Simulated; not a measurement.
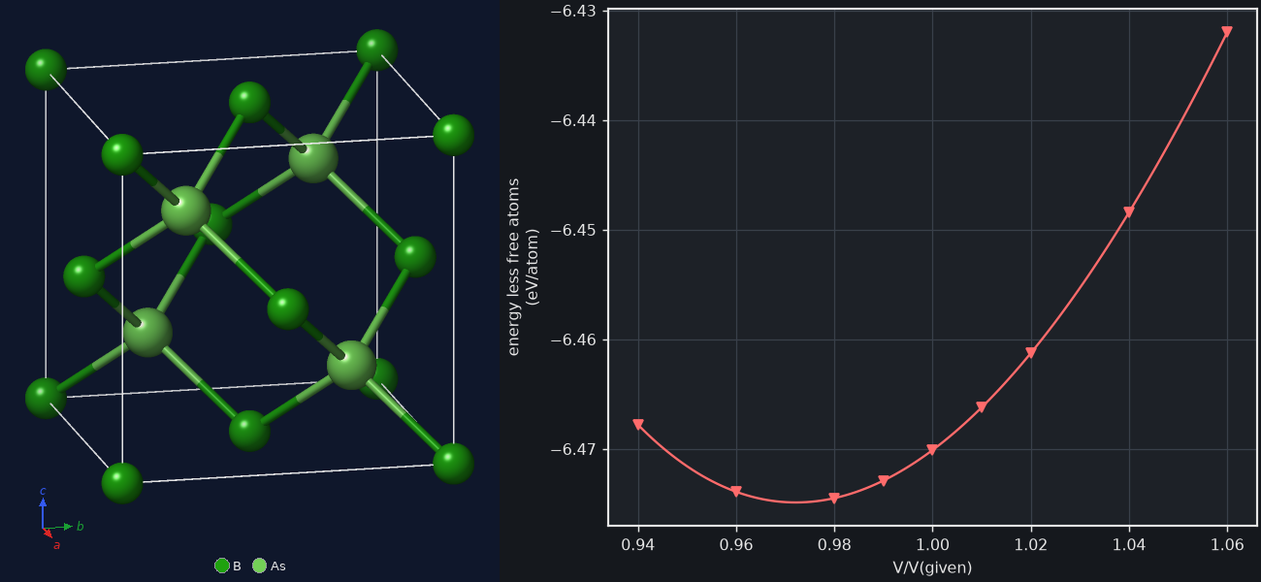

The plot gives the computed energy less free atoms against V/V(given) for BAs, space group F-43m (No. 216). The conventional cell is drawn beside the plot.

Cell as given: a = 3.378 Å, b = 3.378 Å, c = 3.378 Å, α = 60.00°, β = 60.00°, γ = 60.00°; 2 atoms.

How it was computed, with an electronic-structure code: periodic Kohn-Sham DFT of a crystal at fixed atoms, scaled to the stated factor times the given cell, energy less spherical unpolarised free atoms. Level: LDA.

```tsv
setting	value
method	all-electron LAPW
relativity	scalar
k mesh	15×15×15
occupations	Fermi–Dirac
smearing width	0.03 eV
basis error target	0.25 (meV/atom)
nucleus	Gaussian
```

V(given) is 13.63 Å³/atom.

Give the values behind the plot as a table.

| V/V(given) | energy less free atoms (eV/atom) |
| --- | --- |
| 0.94 | −6.4678 |
| 0.96 | −6.4739 |
| 0.98 | −6.4745 |
| 0.99 | −6.4729 |
| 1.00 | −6.4701 |
| 1.01 | −6.4662 |
| 1.02 | −6.4613 |
| 1.04 | −6.4484 |
| 1.06 | −6.4320 |

Timing: 9 timed runs behind this (inputs of 2 atoms) needed 17 to 22 s of wall time each (median 18 s), on one thread of Intel Xeon 6975P-C (Granite Rapids). The hosts were shared with other jobs. The program was a development build.
